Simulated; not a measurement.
## What a change does: single-point calculation on InP

System: InP (P6₃mc, 4 atoms in the cell).
Method of run 1: DFT, PBE, plane waves, PAW, no spin polarisation.

The structure derives from a Materials Project entry. Text and figures count atoms from 1; the logs count them from 0 in places.

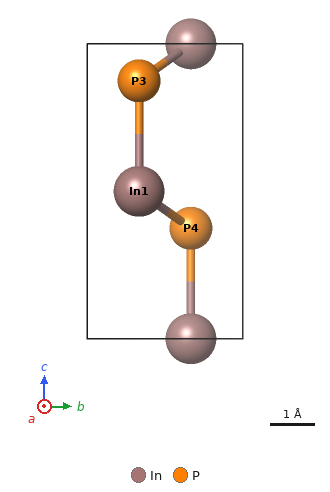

Figure 1. The input geometry (ball-and-stick view of the cell of the calculation, along the a axis; atoms are numbered from 1 in the order of the input). Near neighbours in the crystal (not all of them lie inside the picture): In has 4 P at 2.55 to 2.56 Å; P has 4 In at 2.55 to 2.56 Å.

## Input, run 1
```yaml
crystal:
  lattice:
    - [4.1681106533, 0.0, 0.0]
    - [-2.0840553266, 3.6096897115, 0.0]
    - [0.0, 0.0, 6.83999007]
  atoms:
    - { symbol: In, position: [0.6666666667, 0.3333333333, 0.50019625] }
    - { symbol: In, position: [0.3333333333, 0.6666666667, 0.00019625] }
    - { symbol: P, position: [0.6666666667, 0.3333333333, 0.87480475] }
    - { symbol: P, position: [0.3333333333, 0.6666666667, 0.37480475] }
basis:
  ecutwfc: 420
kpoints:
  mp_grid: { grid: [6, 6, 4] }
hamiltonian:
  xc: pbe
scf:
  occupations: { method: gaussian, width: 0.05 }
  algorithm: direct_min
output:
  forces: true
  eigenvalues: true
  stress: true
```

Command:
```bash
dft run input.yaml --threads 2 --pin off --max-ram 5120MiB --backend cpu --events-out ev --progress --plain --runs-dir out
```

Hardware: 2 threads of Intel Xeon (Sapphire Rapids), 64 GiB of memory available, shared host.

## Output, shortened to warnings, some set-up lines, iterations and results (run 1)
```
Basis set: ecut = 420 eV, 1985 PW (Γ), exchange–correlation on 60×60×96 points (8 copies of the dense FFT grid, shifted against one another)
Symmetry: 12 space group operations
k-points: 21 of 144 (time reversal used)
Initial density: superposition of atomic densities (neutral atoms: chi_scale 0, normalization atom), corrected by the library's trained network
[...]
SCF iter   1: F=—  HF=-12707.966825 eV  |F-HF|=—  |Δ(HF+E_count)|=         —  Δρ=1.60e-3  dr2=5.62e-3  ethr=1.77e-3  ⟨swp⟩=9.9  Hψ=2319  notcnv=0
SCF iter   2: F=—  HF=-12707.967903 eV  |F-HF|=—  |Δ(HF+E_count)|=   1.08e-3  Δρ=1.01e-3  dr2=1.91e-3  ethr=1.56e-5  ⟨swp⟩=4.8  Hψ=1566  notcnv=0  defer=4
SCF iter   3: F=—  HF=-12707.967269 eV  |F-HF|=—  |Δ(HF+E_count)|=   6.34e-4  Δρ=2.06e-4  dr2=5.63e-5  ethr=1.01e-7  ⟨swp⟩=4.9  Hψ=2500  notcnv=0  defer=1
SCF iter   4: F=—  HF=-12707.967248 eV  |F-HF|=—  |Δ(HF+E_count)|=   2.08e-5  Δρ=3.70e-5  dr2=1.19e-6  ethr=3.68e-8  ⟨swp⟩=3.1  Hψ=1154  notcnv=0  defer=1
SCF iter   5: F=-12707.967248 eV  HF=-12707.967248 eV  |F-HF|=1.06e-8  |Δ(HF+E_count)|=   4.75e-7  Δρ=3.74e-6  dr2=1.19e-8  ethr=7.77e-10  ⟨swp⟩=4.1  Hψ=1359  notcnv=0  …
SCF 1 converged in 5 iterations: F = -12707.967248 eV  dr2 = 1.19e-8
  Residual-converged pass: ⟨swp⟩=4.0  Hψ=1281  notcnv=0  max |occ|·‖R‖ = 6.6e-6 eV (tolerance 6.7e-6 eV)  dr2=1.15e-8  dr2_onsite=2.22e-9  max |Δocc| = 2.4e-24
SCF converged after 5 iterations
Stability not checked: this state was not tested for a lower state beside it, because a direct minimisation reached the state, and no test of it is asked (direct_minimisation; see scf.lower_state_search)
Free energy (F): -12707.967248 eV
Harris-Foulkes:  -12707.967248 eV  (|F-HF|=1.06e-8)
Internal energy: -12707.967248 eV  (E = F + TS)
E sigma→0 (E₀):  -12707.967248 eV
Fermi energy:    7.095400 eV
--- Per-component energies (eV) ---
  E_band       = -112.277811
  E_kinetic    = 626.268029
  E_local      = -2828.072538  (includes V_loc(G=0)·N_el)
  E_nonlocal   = 802.859593
  E_hartree    = 1115.330343
  E_xc         = -552.759365
  E_vxc        = -319.158449  (∫ρ·V_xc dr)
  E_paw        = -9450.502411  (= ΣΔE_a)
  E_vpaw       = -624.828704  (= ΣTr[D̂ρ^β])
  E_aug_tail   = 0.000058  (compensation charges beyond the density's cutoff)
  E_ewald      = -2421.090957
  E_smearing   = -0.000000  (= −TS)
  E_closure    = 0.000000  (closes the sum)
  Σ components = -12707.967248   (vs F -12707.967248, Δ=0.00e0)
--- Forces (eV/Å), atoms counted from 1 ---
  atom   1  In     0.00000000     0.00000000     0.00229518
  atom   2  In    -0.00000000    -0.00000000     0.00229518
  atom   3  P     -0.00000000     0.00000000    -0.00230018
  atom   4  P      0.00000000    -0.00000000    -0.00230018
  max |Σ_I F_I| component: 1.00e-5 eV/Å
--- Stress (GPa, compression-positive) ---
        1.762193      -0.000000       0.000000
       -0.000000       1.762193       0.000000
        0.000000       0.000000       1.712007
  P = ⅓ Tr σ = 1.7455 GPa (17.455 kbar)
```

For run 2 the input was changed thus:
```diff
-  algorithm: direct_min
```

Predict how the results change.

Both reach the same energy, so the change doesn't alter the result.

## Output, shortened to warnings, some set-up lines, iterations and results (run 2)
```
Basis set: ecut = 420 eV, 1985 PW (Γ), exchange–correlation on 60×60×96 points (8 copies of the dense FFT grid, shifted against one another)
Symmetry: 12 space group operations
k-points: 21 of 144 (time reversal used)
Initial density: superposition of atomic densities (neutral atoms: chi_scale 0, normalization atom), corrected by the library's trained network
[...]
SCF iter   1: F=—  HF=-12707.973553 eV  |F-HF|=—  |Δ(HF+E_count)|=         —  Δρ=1.75e-3  dr2=6.49e-3  ethr=1.77e-3  ⟨swp⟩=7.1  Hψ=2471  notcnv=0
SCF iter   2: F=—  HF=-12707.967327 eV  |F-HF|=—  |Δ(HF+E_count)|=   6.23e-3  Δρ=8.74e-4  dr2=9.70e-4  ethr=1.80e-5  ⟨swp⟩=2.5  Hψ=1034  notcnv=0
SCF iter   3: F=—  HF=-12707.967180 eV  |F-HF|=—  |Δ(HF+E_count)|=   1.47e-4  Δρ=2.79e-4  dr2=1.53e-4  ethr=2.70e-6  ⟨swp⟩=3.0  Hψ=870  notcnv=0
SCF iter   4: F=—  HF=-12707.967232 eV  |F-HF|=—  |Δ(HF+E_count)|=   5.20e-5  Δρ=1.27e-4  dr2=2.16e-5  ethr=4.24e-7  ⟨swp⟩=2.0  Hψ=596  notcnv=0
SCF iter   5: F=—  HF=-12707.967247 eV  |F-HF|=—  |Δ(HF+E_count)|=   1.43e-5  Δρ=2.46e-5  dr2=6.81e-7  ethr=6.01e-8  ⟨swp⟩=3.0  Hψ=974  notcnv=0
SCF iter   6: F=-12707.967248 eV  HF=-12707.967248 eV  |F-HF|=7.39e-8  |Δ(HF+E_count)|=   9.11e-7  Δρ=3.86e-6  dr2=2.19e-8  ethr=2.78e-10  ⟨swp⟩=7.7  Hψ=2373  notcnv=0
SCF 1 converged in 6 iterations: F = -12707.967248 eV  dr2 = 2.19e-8
SCF converged after 6 iterations
Free energy (F): -12707.967248 eV
Harris-Foulkes:  -12707.967248 eV  (|F-HF|=7.39e-8)
Internal energy: -12707.967248 eV  (E = F + TS)
E sigma→0 (E₀):  -12707.967248 eV
Fermi energy:    7.095474 eV
--- Per-component energies (eV) ---
  E_band       = -112.272274
  E_kinetic    = 626.268509
  E_local      = -2828.066485  (includes V_loc(G=0)·N_el)
  E_nonlocal   = 802.856422
  E_hartree    = 1115.325724
  E_xc         = -552.759673
  E_vxc        = -319.158877  (∫ρ·V_xc dr)
  E_paw        = -9450.500846  (= ΣΔE_a)
  E_vpaw       = -624.827306  (= ΣTr[D̂ρ^β])
  E_aug_tail   = 0.000058  (compensation charges beyond the density's cutoff)
  E_ewald      = -2421.090957
  E_smearing   = -0.000000  (= −TS)
  E_closure    = 0.000000  (closes the sum)
  Σ components = -12707.967248   (vs F -12707.967248, Δ=0.00e0)
--- Forces (eV/Å), atoms counted from 1 ---
  atom   1  In     0.00000000     0.00000000     0.00230794
  atom   2  In    -0.00000000    -0.00000000     0.00230794
  atom   3  P      0.00000000     0.00000000    -0.00230021
  atom   4  P     -0.00000000    -0.00000000    -0.00230021
  max |Σ_I F_I| component: 1.54e-5 eV/Å
--- Stress (GPa, compression-positive) ---
        1.762018      -0.000000       0.000000
       -0.000000       1.762018       0.000000
        0.000000       0.000000       1.711791
  P = ⅓ Tr σ = 1.7453 GPa (17.453 kbar)
```

## The two runs side by side

```tsv
quantity	run 1	run 2
outcome	converged	converged
free energy per atom (eV)	−3176.9918	−3176.9918
gap on the mesh (eV)	0.66	0.66
pressure (GPa)	1.75	1.75
largest force (eV/Å)	0.002	0.002
irreducible k-points	21	21
plane waves at Γ	1985	1985
SCF iterations	–	6
wall time (shared host)	3.5 s	1.7 s
```
